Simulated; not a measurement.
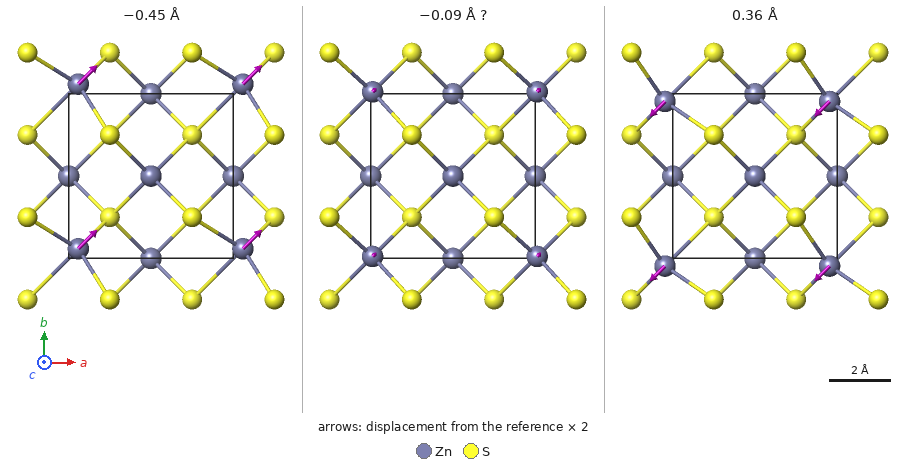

A scan of solid ZnS (F-43m): a Zn atom (one in each cell of 8 atoms) is moved towards the nearest copy of atom 2 (Zn) at 3.849 Å, all else fixed. Style: ball-and-stick. Shown: the cell of the calculation, along the c axis. Purple arrows: displacements from the reference.

The calculation used DFT PBE, scalar-relativistic, plane waves, PAW. Set-up: plane-wave cutoff 420 eV; k-point mesh 6 × 6 × 6; occupations gaussian; smearing width 0.05 eV; no spin polarisation. Energies (free energies at the smearing named) are counted from the relaxed crystal.

| displacement (Å) | E − E(ref) (meV/cell) |
| --- | --- |
| −0.45 | 735 |
| −0.27 | 241 |
| −0.09 | ? |
| 0.00 | 0 |
| 0.18 | 104 |
| 0.36 | 447 |

> Fill in the missing row.

A straight line between the two neighbours gives 80 meV/cell. A cubic through the four nearest rows (−0.45, −0.27, 0.00, 0.18) gives, with Lagrange weights, (−0.0857)(735) + (0.4000)(241) + (0.8000)(0) + (−0.1143)(104) = 22 meV/cell. The calculation gives 25 meV/cell, so the cubic is 3 meV/cell too low and the straight line 55 meV/cell too high, as the curve bends upwards here.

The whole profile:

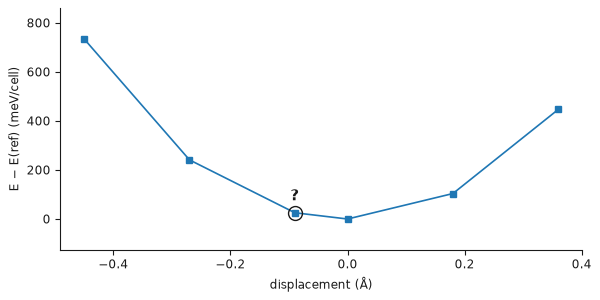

Time and hardware: 6 of the runs behind this (PBE single point; inputs of 8 atoms) took 1.9 to 48 s of wall time each (median 39 s), on 1 to 2 threads of AMD EPYC 9R45 (Zen 5) or Intel Xeon Platinum 8488C (Sapphire Rapids). The hosts were shared with other jobs. The program was a development build.
